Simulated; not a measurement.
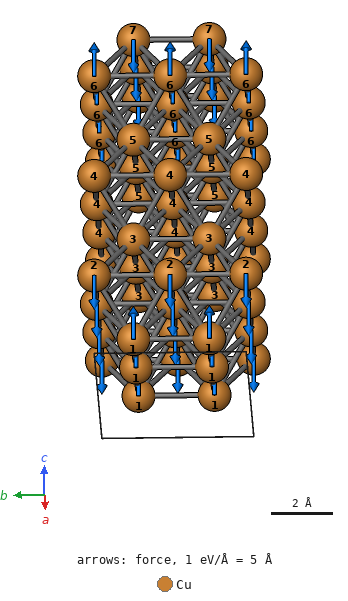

Starting geometry of a slab of composition Cu (cut from the Fm-3m phase) with the computed forces as blue arrows. Style: ball-and-stick. Shown: the 3 × 2 repeat of the cell, outlined in the plane, without the vacuum, from a free direction.

Case: (1 0 0) slab, atoms relaxed. The slab is the (1 0 0) face of Cu.

These are results of an electronic-structure code, DFT PBEsol, scalar-relativistic, plane waves, PAW, not measurements. Set-up: plane-wave cutoff 420 eV; k-point mesh 14 × 14 × 1; occupations gaussian; smearing width 0.1 eV; no spin polarisation; dipole correction; atoms relaxed in a fixed cell; force threshold 0.02 eV/Å; at most 60 steps.

**What follows when this structure is relaxed?**

It isn't relaxed: the largest force vector, on Cu atoms, is 0.25 eV/Å. The final displacements follow the starting forces only in part (cosine between the two patterns 0.76). The largest moves relative to the layer's centre, 0.054 Å, are those of Cu1 and Cu7. Cu1 goes along the normal (+c). The cell doesn't change. Among the contacts that change: Cu1–Cu2 2.520 → 2.479 Å. Over 2 accepted moves (3 points after the start) the energy falls by 13.9 meV per cell of the calculation. Largest force component: 0.25 eV/Å at the start, 0.011 eV/Å at the end. 1 step only repeated the SCF at the same geometry. The run took 8.4 min on 1 thread of Arm Neoverse V1, with other jobs on the host, peak memory 0.58 GiB.
